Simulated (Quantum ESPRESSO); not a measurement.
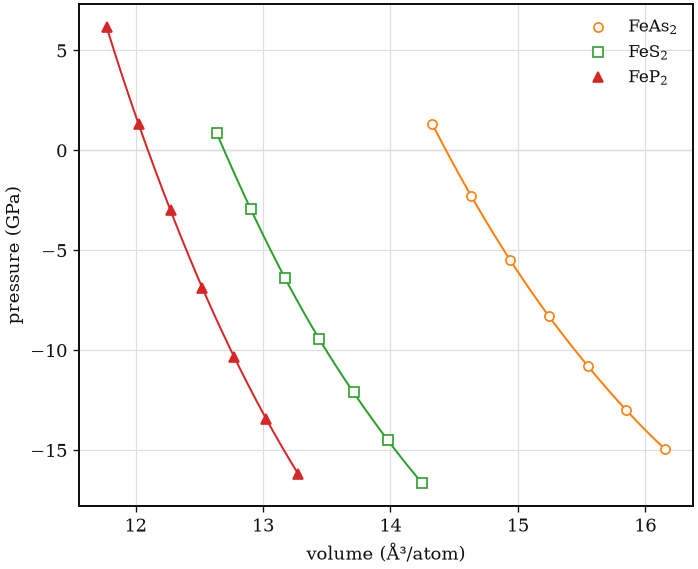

The figure shows the pressure against volume, with one curve for each compound, for FeAs₂, FeP₂ and FeS₂ (all in space group Pnnm (No. 58)).

Method: plane-wave DFT, collinear spins; energies at scaled volumes of the given cell, shape and fractions fixed, counted from the fit's minimum, third-order Birch-Murnaghan fit (Quantum ESPRESSO 7.5). Level: LDA, collinear spin.

occupations Fermi–Dirac; smearing width 0.05 eV; potentials GBRV 1.5 LDA; wave cutoff 761.9 eV; density cutoff 6095 eV.

Settings that differ: FeAs2: k mesh 3×3×5; FeS2: k mesh 3×3×4; FeP2: k mesh 3×3×6.

> Order the curves by fitted equilibrium volume, smallest first.

FeP₂ 12.098, FeS₂ 12.697, FeAs₂ 14.443 Å³/atom.

> Order the curves by fitted bulk modulus, smallest first.

FeAs₂ 173.0, FeS₂ 189.0, FeP₂ 214.3 GPa.

> For FeAs₂: how does the pressure vary with volume?

It falls from 1.31 GPa at volume 14.33 Å³/atom to −14.97 GPa at 16.16 Å³/atom, and changes sign near 14.44 Å³/atom.

> For FeS₂: what does the pressure do across the range?

It falls from 0.88 GPa at volume 12.64 Å³/atom to −16.66 GPa at 14.25 Å³/atom, and changes sign near 12.70 Å³/atom.

Note: coarse k mesh; the atomic fractions, and in a volume scan the shape, are frozen while scaling, which makes layered, chain and framework solids too stiff.

Timing: 3 timed runs behind this (LDA equation of state; inputs of 6 atoms) took 6.5 to 12 min of wall time each, on 2 MPI ranks of various Arm Neoverse and Intel Xeon processors. Launch command: `OMP_NUM_THREADS=1 mpirun -n 2 pw.x -nk 2 -in pw.in > pw.out`. The hosts were shared, so the times are rough.
